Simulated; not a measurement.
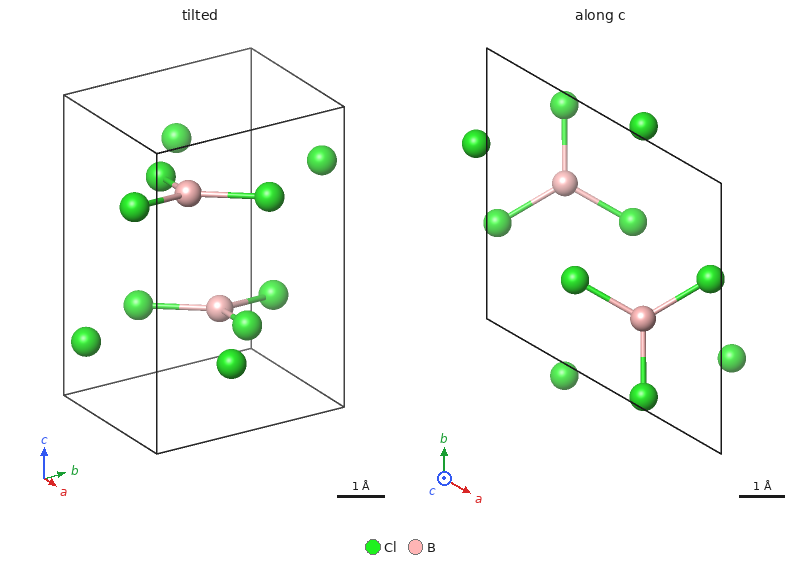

A ball-and-stick rendering, viewed slightly off an axis and along the c axis. The wireframe shows the conventional unit cell. Cell: a = 6.15 Å, b = 6.15 Å, c = 6.62 Å, α = 90.00°, β = 90.00°, γ = 120.00°.

Shown is a structure as deposited in the Crystallography Open Database, scaled to 103.5 % of the listed volume, as it stood before any relaxation. It was run through an electronic-structure code as a DFT input.

Q: Give a description of the structure.

A: The stoichiometry is BCl3. The atoms follow space group P6_3/m (No. 176); the Bravais lattice is primitive hexagonal. There are 8 atoms in the cell: 2 B, 6 Cl. Each Cl atom is coordinated by one B at about 1.8 Å. Each B is bonded to three Cl in a trigonal planar arrangement at about 1.8 Å. The bonds build separate BCl3 groups.

Electronic-structure method: unnamed code, DFT, PAW plane waves, r2SCAN. Parameters: plane waves up to 500 eV, a 6×6×4 k-point mesh, Fermi-Dirac smearing of 0.013 eV, no spin polarisation.

Q: Does it come out as a metal, or with a gap?

A: An insulator at this level, with a gap of 4.84 eV on the k-mesh.

Q: How charged are the atoms, by the Bader scheme?

A: B +2.07 e; Cl -0.69 e.

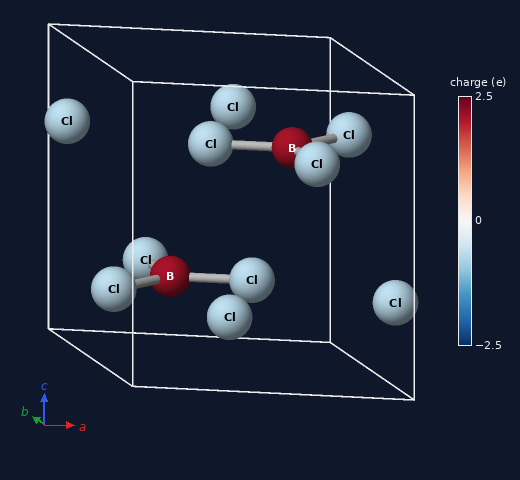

The atoms coloured by those charges. The run's cell of 8 atoms is drawn.

Q: Does the calculation find this structure at rest?

A: No. The largest force is 0.98 eV/Å, on Cl. The pressure is -2.4 GPa. The stress isn't hydrostatic: its largest component is 3.7 GPa in size.

Run time: the run behind this (8 atoms in its input) took 2.4 min of wall time on one thread of Intel Xeon Platinum 8259CL (Skylake/Cascade Lake), with a peak memory of 0.97 GiB. The command was `dft run input.yaml --threads 1 --pin off --max-ram 2560MiB --backend cpu --events-out ev --progress --plain --runs-dir out`. The host was shared with other jobs. The program was a development build.
